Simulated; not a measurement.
# Run report: CaSe, molecular dynamics

- system: CaSe (Fm-3m, 2 atoms in the cell)
- method: DFT PBE, scalar-relativistic, plane waves, PAW, no spin polarisation

The structure derives from a Materials Project entry. It belongs to a series of runs on one base structure; here: input drawn at random.

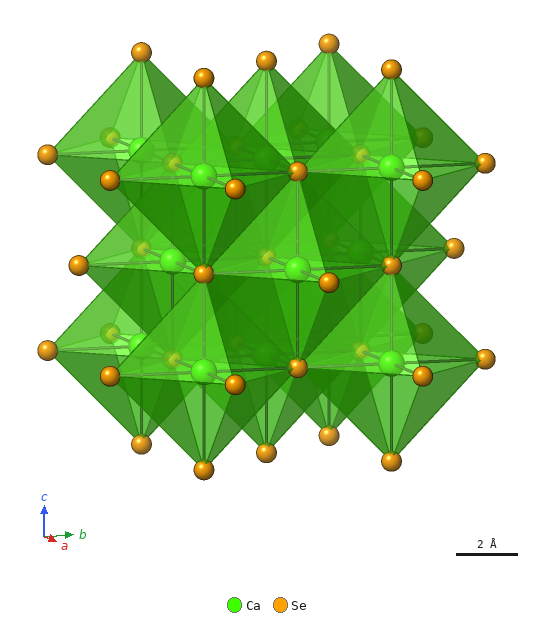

Fig. 1: The structure as given in the input (polyhedral view of the cell 4 times as large as that of the calculation, set on its symmetry axes, seen slightly off an axis; polyhedra are completed across the faces of the cell).

Input:
```yaml
crystal:
  lattice:
    - [0.0, 3.2664434633, 3.2664434633]
    - [3.2664434633, 0.0, 3.2664434633]
    - [3.2664434633, 3.2664434633, 0.0]
  atoms:
    - { symbol: Ca, position: [0.0, 0.0, 0.0] }
    - { symbol: Se, position: [0.5, 0.5, 0.5] }
basis:
  ecutwfc: "35 Ry"
kpoints:
  mp_grid: { kspacing: 1.3 }
hamiltonian:
  xc: pbe
scf:
  occupations: { method: tetrahedron_uncorrected }
  convergence: { dr2_threshold: "1e-3 eV" }
output:
  forces: true
  stress: true
  eigenvalues: true
md:
  timestep: 0.5
  n_steps: 6
  ensemble: nvt_langevin
  temperature: 1200
  initial_velocities: maxwell_boltzmann
  seed: 73
```

Run as:
```bash
dft run input.yaml --threads 1 --pin off --max-ram 1331MiB --backend cpu --events-out ev --progress --plain --runs-dir out
```

Output:
```
Warning: md: with tetrahedron occupations the Hellmann–Feynman forces and the energy need not agree, and the misfit can accumulate along the trajectory (scf.occupations.method in the input reference, under Limitations); prefer a smearing scheme for the dynamics
Warning: md: disabling space-group detection — thermal motion breaks the input geometry's symmetry, so no spatial operation reduces the k-mesh or symmetrises the density; time reversal is kept, so that k and −k are solved as one point where they differ and the mesh holds both, and exact exchange and, on two spinor components, a DFT+U term hold to it where the run has them: on two components no moment then forms, and a state that bears one, which a typed moment (crystal.atoms[].spin; refused beside efield: under a hybrid functional) reaches, can lie lower, under hf by electronvolts; crystal.symmetry.detect: false (a key that needs symmetry detection or time reversal refuses this as the deck is read) with time_reversal: false beside it drops time reversal too
Warning: scf.convergence.dr2_threshold = 1e-3 eV is looser than this run's default, which is 1e-7 eV or tighter. The error in the forces grows as the threshold's square root, so leave the key out unless less accurate forces are enough
Warning: output.stress: scf.convergence.dr2_threshold = 1e-3 eV is looser than the 2e-10 eV advised for a printed stress (1e-10 eV for each atom of the cell: 2). What an SCF threshold leaves in a stress goes as its square root, and in the free energy as the threshold itself, and one threshold admits the most on a small cell: of the crystals measured, under no hybrid functional and no lock of the moments, on runs that ended without the residual-converged pass, on stresses that held no estimate of that error, the worst erred by over 100 MPa in a component at 1e-7 eV an atom and by under 5 at 1e-10. Set scf.convergence.dr2_threshold to 2e-10 eV or tighter. The threshold is an SCF's pass mark: one that does not reach it within its budget of iterations ends unconverged, or closes short of it on a stop that the run arms, and scf.convergence.dr2_threshold's page says what that costs each kind of run
band count auto-derived: 20 (N_el = 26.0; filled up to band 13; 17 by the electrons, moments and atoms)
Engine: dft, x86_64-unknown-linux-gnu
Pseudopotentials: kind: paw
Pseudopotential: Ca, paw, valence charge 10, recommended cutoff 420 eV (normal), Ca.paw
Pseudopotential: Se, paw, valence charge 16, recommended cutoff 420 eV (normal), Se.paw
Functional definition: PBE
  parameter kappa = 0.804
  parameter beta = 0.06672455060314922
  exchange = pbe_x(kappa = kappa, mu = beta*pi^2/3)
  correlation = pbe_c(beta = beta)
Crystal: 2 atoms, lattice volume = 69.704 Å³
Basis set: ecut = 476.19925930478996 eV, 1639 PW (Γ), exchange–correlation on 72×72×72 points (8 copies of the dense FFT grid, shifted against one another)
Bands: 20, of which v1, the nominal top of the filled ones, is band 13 counted from 1 (12 counted from 0)
Symmetry: 1 space group operations
k-points: 8
Non-local potential: Ca, projectors of the file, l = 0: 3, l = 1: 2, l = 2: 2
Non-local potential: Se, projectors of the file, l = 0: 2, l = 1: 2, l = 2: 3, l = 3: 1
PAW form: soft (Blöchl's): semilocal exchange-correlation on the pseudo side does not see the compensation charge
PAW one-centre angular grid: Ca, 110 points (default); XC on 64 Gauss nodes
PAW one-centre angular grid: Se, 590 points (default); XC on 64 Gauss nodes
Initial density: superposition of atomic densities (neutral atoms: chi_scale 0, normalization atom), corrected by the library's trained network
Initial wavefunctions: pseudopotential atomic-orbital guess
Functional: x = pbe(κ = 0.804, μ = 0.2195149727645171), c = pbe(β = 0.06672455060314922)
SCF iter   1: F=—  HF=-7289.049646 eV  |F-HF|=—  |Δ(HF+E_count)|=         —  Δρ=5.28e-3  dr2=4.65e-2  ethr=1.77e-3  ⟨swp⟩=6.4  Hψ=821  notcnv=0
preconditioner: auto → none  [insulator: Δε(μ)=2.003 eV  Ē_g=8.360 eV  n_scr=14 (ndim 8)  ℏωp=12.6 eV  f_vac=0.029  ε∞_Penn≈3.3]
SCF iter   2: F=—  HF=-7289.039927 eV  |F-HF|=—  |Δ(HF+E_count)|=   9.72e-3  Δρ=2.03e-3  dr2=3.28e-3  ethr=1.79e-4  ⟨swp⟩=2.5  Hψ=309  notcnv=0  defer=8
iter 3 did not close the SCF: its close was put off for the readings that it lacked (scf_convergence_deferred on its scf_iter line)
SCF iter   3: F=-7289.039863 eV  HF=-7289.039490 eV  |F-HF|=3.73e-4  |Δ(HF+E_count)|=   4.37e-4  Δρ=8.02e-4  dr2=6.19e-4  ethr=1.26e-5  ⟨swp⟩=3.0  Hψ=326  notcnv=0  defer=8
iter 4 did not close the SCF: its close was put off for the readings that it lacked (scf_convergence_deferred on its scf_iter line)
SCF iter   4: F=-7289.039950 eV  HF=-7289.039906 eV  |F-HF|=4.36e-5  |Δ(HF+E_count)|=   4.16e-4  Δρ=2.44e-4  dr2=5.18e-5  ethr=2.38e-6  ⟨swp⟩=2.4  Hψ=228  notcnv=0  defer=8
iter 5 did not close the SCF: its close was put off for the readings that it lacked (scf_convergence_deferred on its scf_iter line)
SCF iter   5: F=-7289.039960 eV  HF=-7289.039959 eV  |F-HF|=1.19e-6  |Δ(HF+E_count)|=   5.30e-5  Δρ=3.01e-5  dr2=7.67e-7  ethr=1.99e-7  ⟨swp⟩=3.0  Hψ=256  notcnv=0  defer=8
SCF iter   6: F=-7289.039961 eV  HF=-7289.039961 eV  |F-HF|=6.09e-8  |Δ(HF+E_count)|=   1.39e-6  Δρ=6.94e-6  dr2=2.12e-8  ethr=2.95e-9  ⟨swp⟩=1.0  Hψ=494  notcnv=0
SCF 1 converged in 6 iterations: F = -7289.039961 eV  dr2 = 2.12e-8
  greatest PAW one-centre occupation: 1.000 electrons in one spin orbital (limit 2), on the Se atom at site 1 (counted from 0), in its partial waves of l = 2
md step     0: t =     0.00 fs  T =   600.0 K  F+E_penalty+E_count = -7289.03996076 eV  E_kin = 0.155112 eV  P_inst = -5.8937 GPa  (6 SCF iters)
Initial density: handed on by an earlier stage of this run
Initial wavefunctions: those handed on with the density
iter 1 solved again at ethr=1.51e-7 eV; its pass at ethr=3.10e-3 eV (dr2=3.91e-5 eV) is discarded
SCF iter   1: F=—  HF=-7289.039985 eV  |F-HF|=—  |Δ(HF+E_count)|=         —  Δρ=2.20e-4  dr2=4.42e-5  ethr=1.51e-7  ⟨swp⟩=3.0  Hψ=822  notcnv=0
preconditioner: auto → none  [insulator: Δε(μ)=1.926 eV  Ē_g=8.208 eV  n_scr=14 (ndim 8)  ℏωp=12.6 eV  f_vac=0.061  ε∞_Penn≈3.3]
SCF iter   2: F=-7289.039969 eV  HF=-7289.039970 eV  |F-HF|=2.95e-7  |Δ(HF+E_count)|=   1.54e-5  Δρ=8.01e-5  dr2=2.02e-6  ethr=1.51e-7  ⟨swp⟩=3.0  Hψ=337  notcnv=0
SCF 2 converged in 2 iterations: F = -7289.039969 eV  dr2 = 2.02e-6
md step     1: t =     0.50 fs  T =   415.2 K  F+E_penalty+E_count = -7289.03996936 eV  E_kin = 0.107340 eV  P_inst = -5.9671 GPa  (2 SCF iters)
iter 1 solved again at ethr=1.77e-7 eV; its pass at ethr=3.10e-3 eV (dr2=4.60e-5 eV) is discarded
SCF iter   1: F=—  HF=-7289.040007 eV  |F-HF|=—  |Δ(HF+E_count)|=         —  Δρ=2.54e-4  dr2=5.09e-5  ethr=1.77e-7  ⟨swp⟩=3.0  Hψ=812  notcnv=0
SCF iter   2: F=-7289.039992 eV  HF=-7289.039992 eV  |F-HF|=1.40e-7  |Δ(HF+E_count)|=   1.51e-5  Δρ=1.06e-4  dr2=3.34e-6  ethr=1.77e-7  ⟨swp⟩=3.0  Hψ=341  notcnv=0
SCF 3 converged in 2 iterations: F = -7289.039992 eV  dr2 = 3.34e-6
md step     2: t =     1.00 fs  T =   410.5 K  F+E_penalty+E_count = -7289.03999221 eV  E_kin = 0.106119 eV  P_inst = -5.9688 GPa  (2 SCF iters)
iter 1 solved again at ethr=2.08e-7 eV; its pass at ethr=3.10e-3 eV (dr2=5.40e-5 eV) is discarded
SCF iter   1: F=—  HF=-7289.040047 eV  |F-HF|=—  |Δ(HF+E_count)|=         —  Δρ=2.80e-4  dr2=5.97e-5  ethr=2.08e-7  ⟨swp⟩=3.0  Hψ=814  notcnv=0
SCF iter   2: F=-7289.040031 eV  HF=-7289.040031 eV  |F-HF|=1.47e-7  |Δ(HF+E_count)|=   1.63e-5  Δρ=1.21e-4  dr2=4.17e-6  ethr=2.08e-7  ⟨swp⟩=3.0  Hψ=347  notcnv=0
SCF 4 converged in 2 iterations: F = -7289.040031 eV  dr2 = 4.17e-6
md step     3: t =     1.50 fs  T =   485.2 K  F+E_penalty+E_count = -7289.04003084 eV  E_kin = 0.125437 eV  P_inst = -5.9388 GPa  (2 SCF iters)
iter 1 solved again at ethr=2.34e-7 eV; its pass at ethr=3.10e-3 eV (dr2=6.09e-5 eV) is discarded
SCF iter   1: F=—  HF=-7289.040103 eV  |F-HF|=—  |Δ(HF+E_count)|=         —  Δρ=2.98e-4  dr2=6.76e-5  ethr=2.34e-7  ⟨swp⟩=3.0  Hψ=813  notcnv=0
preconditioner: auto → none  [insulator: Δε(μ)=1.927 eV  Ē_g=8.208 eV  n_scr=14 (ndim 8)  ℏωp=12.6 eV  f_vac=0.061  ε∞_Penn≈3.3]
SCF iter   2: F=-7289.040086 eV  HF=-7289.040085 eV  |F-HF|=4.66e-7  |Δ(HF+E_count)|=   1.78e-5  Δρ=1.30e-4  dr2=4.66e-6  ethr=2.34e-7  ⟨swp⟩=3.0  Hψ=349  notcnv=0
SCF 5 converged in 2 iterations: F = -7289.040086 eV  dr2 = 4.66e-6
md step     4: t =     2.00 fs  T =   490.1 K  F+E_penalty+E_count = -7289.04008596 eV  E_kin = 0.126697 eV  P_inst = -5.9363 GPa  (2 SCF iters)
iter 1 solved again at ethr=2.54e-7 eV; its pass at ethr=3.10e-3 eV (dr2=6.59e-5 eV) is discarded
SCF iter   1: F=—  HF=-7289.040177 eV  |F-HF|=—  |Δ(HF+E_count)|=         —  Δρ=3.12e-4  dr2=7.32e-5  ethr=2.54e-7  ⟨swp⟩=3.0  Hψ=813  notcnv=0
preconditioner: auto → none  [insulator: Δε(μ)=1.927 eV  Ē_g=8.208 eV  n_scr=14 (ndim 8)  ℏωp=12.6 eV  f_vac=0.062  ε∞_Penn≈3.3]
SCF iter   2: F=-7289.040159 eV  HF=-7289.040158 eV  |F-HF|=7.34e-7  |Δ(HF+E_count)|=   1.87e-5  Δρ=1.37e-4  dr2=5.07e-6  ethr=2.54e-7  ⟨swp⟩=3.0  Hψ=349  notcnv=0
SCF 6 converged in 2 iterations: F = -7289.040159 eV  dr2 = 5.07e-6
md step     5: t =     2.50 fs  T =   552.8 K  F+E_penalty+E_count = -7289.04015915 eV  E_kin = 0.142898 eV  P_inst = -5.9107 GPa  (2 SCF iters)
iter 1 solved again at ethr=2.80e-7 eV; its pass at ethr=3.10e-3 eV (dr2=7.29e-5 eV) is discarded
SCF iter   1: F=—  HF=-7289.040274 eV  |F-HF|=—  |Δ(HF+E_count)|=         —  Δρ=3.29e-4  dr2=8.09e-5  ethr=2.80e-7  ⟨swp⟩=3.0  Hψ=816  notcnv=0
SCF iter   2: F=-7289.040255 eV  HF=-7289.040254 eV  |F-HF|=9.27e-7  |Δ(HF+E_count)|=   2.04e-5  Δρ=1.44e-4  dr2=5.61e-6  ethr=2.80e-7  ⟨swp⟩=3.0  Hψ=351  notcnv=0
SCF 7 converged in 2 iterations: F = -7289.040255 eV  dr2 = 5.61e-6
md step     6: t =     3.00 fs  T =   606.0 K  F+E_penalty+E_count = -7289.04025484 eV  E_kin = 0.156658 eV  P_inst = -5.8885 GPa  (2 SCF iters)
```

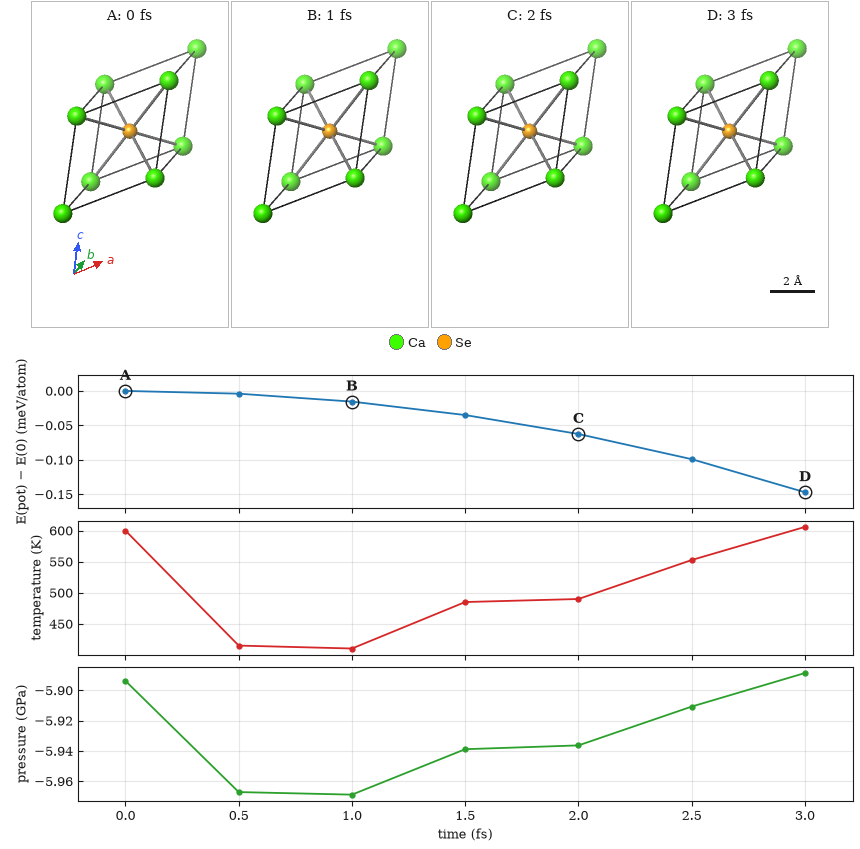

Fig. 2: Frames of the molecular dynamics (ball-and-stick, reduced simulation cell, seen slightly off an axis) above the curves, on which the letters mark them. The trajectory kept here has 7 frames over 3 fs. The temperature starts at 600 K, ranges from 410 to 606 K and averages 534 K over the second half. The potential energy ends 0.1 meV/atom below its first value. With the common drift removed, the root-mean-square displacement is 0.01 Å.

```
SCF converged after 2 iterations
Free energy (F): -7289.040255 eV
Harris-Foulkes:  -7289.040254 eV  (|F-HF|=9.27e-7)
Internal energy: -7289.040255 eV  (E = F + TS)
E sigma→0 (E₀):  -7289.040255 eV
Fermi energy:    4.360140 eV
--- Per-component energies (eV) ---
  E_band       = -583.227824
  E_kinetic    = 393.470769
  E_local      = -3582.133894  (includes V_loc(G=0)·N_el)
  E_nonlocal   = -533.261528
  E_hartree    = 1626.203121
  E_xc         = -240.793145
  E_vxc        = -268.429692  (∫ρ·V_xc dr)
  E_paw        = -2769.423188  (= ΣΔE_a)
  E_vpaw       = 154.722180  (= ΣTr[D̂ρ^β])
  E_aug_tail   = -0.000271  (compensation charges beyond the density's cutoff)
  E_ewald      = -2183.102118
  E_smearing   = -0.000000  (= −TS)
  E_closure    = 0.000000  (closes the sum)
  Σ components = -7289.040255   (vs F -7289.040255, Δ=0.00e0)
--- Forces (eV/Å), atoms counted from 1 ---
  atom   1  Ca    -0.00954285     0.01701541     0.00709163
  atom   2  Se     0.01053102    -0.01853309    -0.00775821
  max |Σ_I F_I| component: 1.52e-3 eV/Å
--- Stress (GPa, compression-positive) ---
       -6.129987      -0.002555      -0.001067
       -0.002555      -6.124695       0.001898
       -0.001067       0.001898      -6.131074
  P = ⅓ Tr σ = -6.1286 GPa (-61.286 kbar)
--- Band table (eV; the first three rows and the last of 8) ---
  k-point 0: bands = ["-41.1309", "-41.1309", "-41.1290", "-41.1290", "-41.1290", "-36.6857", "-17.6289", "-17.6288", "-17.6287", "-6.5725", "4.3595", "4.3599", "4.3601", "6.2873", "7.7326", "7.7332", "7.7341", "8.0322", "8.0333", "13.4672"]
  k-point 1: bands = ["-41.1309", "-41.1309", "-41.1290", "-41.1290", "-41.1290", "-36.6845", "-17.6536", "-17.6313", "-17.6312", "-6.2657", "1.9808", "3.6192", "3.6196", "8.2471", "8.7277", "8.7701", "8.7704", "9.9733", "9.9750", "11.3476"]
  k-point 2: bands = ["-41.1309", "-41.1309", "-41.1290", "-41.1290", "-41.1290", "-36.6845", "-17.6536", "-17.6313", "-17.6311", "-6.2657", "1.9809", "3.6188", "3.6195", "8.2475", "8.7281", "8.7700", "8.7705", "9.9740", "9.9750", "11.3471"]
  k-point 7: bands = ["-41.1309", "-41.1309", "-41.1290", "-41.1290", "-41.1290", "-36.6845", "-17.6536", "-17.6313", "-17.6311", "-6.2657", "1.9808", "3.6190", "3.6196", "8.2473", "8.7279", "8.7700", "8.7705", "9.9737", "9.9750", "11.3473"]
--- MD trajectory: 6 steps, t = 0.0 → 3.0 fs ---
  final state: T = 606.0 K   F+E_penalty+E_count = -7289.04025484 eV   E_kin = 0.156658 eV
```

File md.tsv:
```
# step	time_fs	lagrangian_ev	e_kin_ev	conserved_ev	temperature_k	n_scf	instantaneous_pressure_gpa	pulay_correction_pressure_gpa	volume_ang3	basis_selection	selection_volumetric_strain	selection_max_deviatoric_strain	pulay_correction_read	pulay_correction_kernel_widenings	a_ang	b_ang	c_ang	alpha_deg	beta_deg	gamma_deg	quantum_kinetic_energy_ev	gyration_radius_ang	target_temperature_k	e_deformation_potential
0	0.000000	-7.2890399608e3	1.5511199872e-1	nan	600.0000	6	-5.8937249119e0	2.7562246468e-3	nan	nan	nan	nan	nan	nan	nan	nan	nan	nan	nan	nan	nan	nan	nan	0.0000000000e0
1	0.500000	-7.2890399694e3	1.0733976992e-1	nan	415.2088	2	-5.9670663394e0	2.7555780466e-3	nan	nan	nan	nan	nan	nan	nan	nan	nan	nan	nan	nan	nan	nan	nan	0.0000000000e0
2	1.000000	-7.2890399922e3	1.0611919115e-1	nan	410.4874	2	-5.9687622748e0	2.7555152861e-3	nan	nan	nan	nan	nan	nan	nan	nan	nan	nan	nan	nan	nan	nan	nan	0.0000000000e0
3	1.500000	-7.2890400308e3	1.2543673441e-1	nan	485.2110	2	-5.9387798850e0	2.7554600007e-3	nan	nan	nan	nan	nan	nan	nan	nan	nan	nan	nan	nan	nan	nan	nan	0.0000000000e0
4	2.000000	-7.2890400860e3	1.2669726101e-1	nan	490.0869	2	-5.9362705002e0	2.7553861827e-3	nan	nan	nan	nan	nan	nan	nan	nan	nan	nan	nan	nan	nan	nan	nan	0.0000000000e0
5	2.500000	-7.2890401591e3	1.4289846358e-1	nan	552.7559	2	-5.9106550447e0	2.7552686486e-3	nan	nan	nan	nan	nan	nan	nan	nan	nan	nan	nan	nan	nan	nan	nan	0.0000000000e0
6	3.000000	-7.2890402548e3	1.5665776997e-1	nan	605.9793	2	-5.8885275661e0	2.7551194073e-3	nan	nan	nan	nan	nan	nan	nan	nan	nan	nan	nan	nan	nan	nan	nan	0.0000000000e0
```

Trajectory as extended XYZ (Å, eV, eV/Å), 7 frames, from step=0 to step=6:
```
2
Lattice="0.0000 3.2664 3.2664 3.2664 0.0000 3.2664 3.2664 3.2664 0.0000" Properties=species:S:1:pos:R:3:forces:R:3 step=0 time_fs=0.0 energy=-7289.03996 temperature=600.0 pressure_GPa=-5.89
Ca    0.0000    0.0000    0.0000    0.0000   0.0000   0.0000
Se    3.2664    3.2664    3.2664    0.0000   0.0000   0.0000
2
Lattice="0.0000 3.2664 3.2664 3.2664 0.0000 3.2664 3.2664 3.2664 0.0000" Properties=species:S:1:pos:R:3:forces:R:3 step=1 time_fs=0.5 energy=-7289.03997 temperature=415.2 pressure_GPa=-5.97
Ca   -0.0014    0.0028    0.0012   -0.0015   0.0031   0.0013
Se    3.2670    3.2651    3.2659    0.0020  -0.0042  -0.0018
2
Lattice="0.0000 3.2664 3.2664 3.2664 0.0000 3.2664 3.2664 3.2664 0.0000" Properties=species:S:1:pos:R:3:forces:R:3 step=2 time_fs=1.0 energy=-7289.03999 temperature=410.5 pressure_GPa=-5.97
Ca   -0.0028    0.0053    0.0025   -0.0028   0.0058   0.0026
Se    3.2674    3.2642    3.2655    0.0034  -0.0069  -0.0032
2
Lattice="0.0000 3.2664 3.2664 3.2664 0.0000 3.2664 3.2664 3.2664 0.0000" Properties=species:S:1:pos:R:3:forces:R:3 step=3 time_fs=1.5 energy=-7289.04003 temperature=485.2 pressure_GPa=-5.94
Ca   -0.0043    0.0081    0.0037   -0.0043   0.0085   0.0038
Se    3.2679    3.2632    3.2651    0.0050  -0.0097  -0.0044
2
Lattice="0.0000 3.2664 3.2664 3.2664 0.0000 3.2664 3.2664 3.2664 0.0000" Properties=species:S:1:pos:R:3:forces:R:3 step=4 time_fs=2.0 energy=-7289.04009 temperature=490.1 pressure_GPa=-5.94
Ca   -0.0062    0.0109    0.0049   -0.0060   0.0112   0.0048
Se    3.2683    3.2623    3.2649    0.0068  -0.0126  -0.0054
2
Lattice="0.0000 3.2664 3.2664 3.2664 0.0000 3.2664 3.2664 3.2664 0.0000" Properties=species:S:1:pos:R:3:forces:R:3 step=5 time_fs=2.5 energy=-7289.04016 temperature=552.8 pressure_GPa=-5.91
Ca   -0.0082    0.0139    0.0062   -0.0077   0.0141   0.0058
Se    3.2687    3.2615    3.2648    0.0086  -0.0155  -0.0065
2
Lattice="0.0000 3.2664 3.2664 3.2664 0.0000 3.2664 3.2664 3.2664 0.0000" Properties=species:S:1:pos:R:3:forces:R:3 step=6 time_fs=3.0 energy=-7289.04025 temperature=606.0 pressure_GPa=-5.89
Ca   -0.0102    0.0171    0.0075   -0.0095   0.0170   0.0071
Se    3.2691    3.2607    3.2644    0.0105  -0.0185  -0.0078
```

Results in brief:

| quantity | value |
| --- | --- |
| outcome | finished |
| mean temperature over the second half | 534 K |
| trajectory | 6 steps, 3 fs |
| ensemble | nvt_langevin |
| temperature in the input | 1200 K |
| time step | 0.5 fs |
| space group of the start (tolerance 0.01 Å) | Fm-3m (225) |
| electrons treated | 26 |
| potential energy (free energy of the electrons) (last step) | −7289.0403 eV |
| Fermi energy (last step) | 4.360 eV |
| gap on the k-point mesh (last step) | 1.93 eV |
| pressure (without the kinetic term) (last step) | −6.13 GPa |
| largest force (length of the vector) (last step) | 0.023 eV/Å |
| hardware | 1 thread of an x86-64 CPU, shared host |
| wall time | 9.5 s |
| peak memory | 0.33 GiB |

Notes:

Notes on the run: the SCF threshold is loose for the printed forces; the SCF threshold is looser than advised for the printed stress. So short a trajectory is not equilibrated. The logged temperature at the start can lie below the typed one, since it is counted over all degrees of freedom. The mean temperature stays far from the 1200 K of the thermostat over the second half: the run isn't equilibrated.
